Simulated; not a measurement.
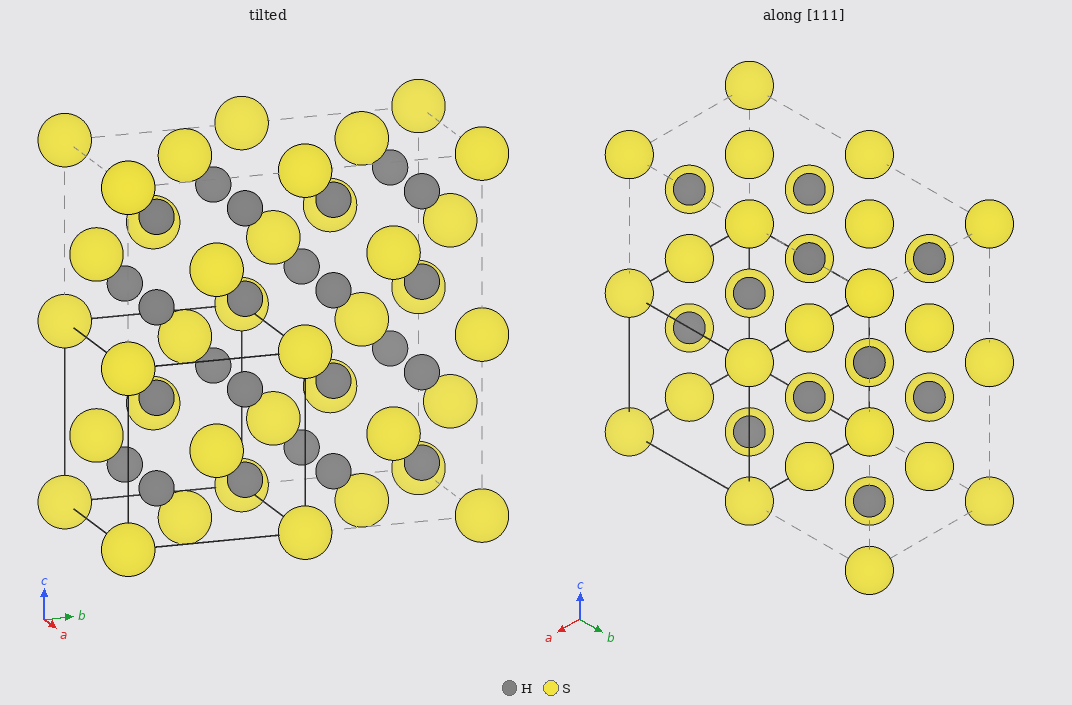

An orthographic spheres-only view of the structure, slightly off an axis and along [111]. Solid lines give the conventional unit cell, repeated here 1×2×2 times. Cell: a = 4.591 Å, b = 4.591 Å, c = 4.591 Å, α = 90.00°, β = 90.00°, γ = 90.00°.

Summary of the structure:

The structure is one of H2S. It belongs to space group Fm-3m (No. 225) and has a face-centred cubic lattice. This arrangement goes by the name antifluorite. The cell comprises 4 formula units: 8 H, 4 S.

The cell started as a structure listed in the Materials Project. Earlier steps of the study may have refined or changed the cell and positions. It was set up as input for a calculation with the program.

Run time: the PBEsol single point behind this (3 atoms in its input) lasted 0.08 s of wall time on one thread (processor not recorded). The program was a development build.
